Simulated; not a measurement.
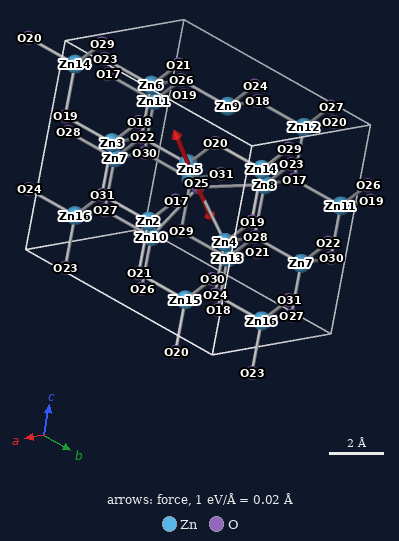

Starting geometry of a defect cell of composition Zn16O15 (started half-way along a vacancy jump, in the symmetry of that start) with the computed forces as red arrows. A ball-and-stick model of the cell of the calculation (origin shifted), seen from a free direction.

All numbers below come from an electronic-structure code, DFT PBE, scalar-relativistic, plane waves, PAW. Settings: plane-wave cutoff 420 eV; k-point mesh 4 × 4 × 4; occupations gaussian; smearing width 0.05 eV; no spin polarisation; atoms relaxed in a fixed cell; force threshold 0.02 eV/Å; at most 60 steps.

What follows when this structure is relaxed?

Answer. It isn't relaxed: the largest force vector, on an O atom, is 86.30 eV/Å. The final displacements follow the starting forces only in part (cosine between the two patterns 0.62). An O atom moves most: 0.38 Å along [−1 0 −1]. Largest moves by element: O 0.38 Å, Zn 0.37 Å. The cell doesn't change. Near-neighbour distances that change, for instance: O–Zn 1.155 → 1.902 Å, O–Zn 2.582 → 2.252 Å, O–Zn 2.000 → 1.924 Å, O–Zn 2.000 → 2.059 Å. Among the angles between lasting bonds that change: Zn–O–Zn 109.5° → 96.2°, O–Zn–O 109.5° → 122.7°, O–Zn–O 109.5° → 101.4°. Over 5 accepted moves (6 points after the start) the energy falls by 16.643 eV per cell of the calculation. The largest force component goes from 86 to 0.0039 eV/Å. 1 step only repeated the SCF at the same geometry. Cost: 4.1 min on 4 threads of Intel(R) Xeon(R) Processor @ 2.30GHz (shared host), peak memory 2 GiB.

Limits of the set-up: the periodic images lie only 8.0 Å apart, so the values are limited by the cell's size.
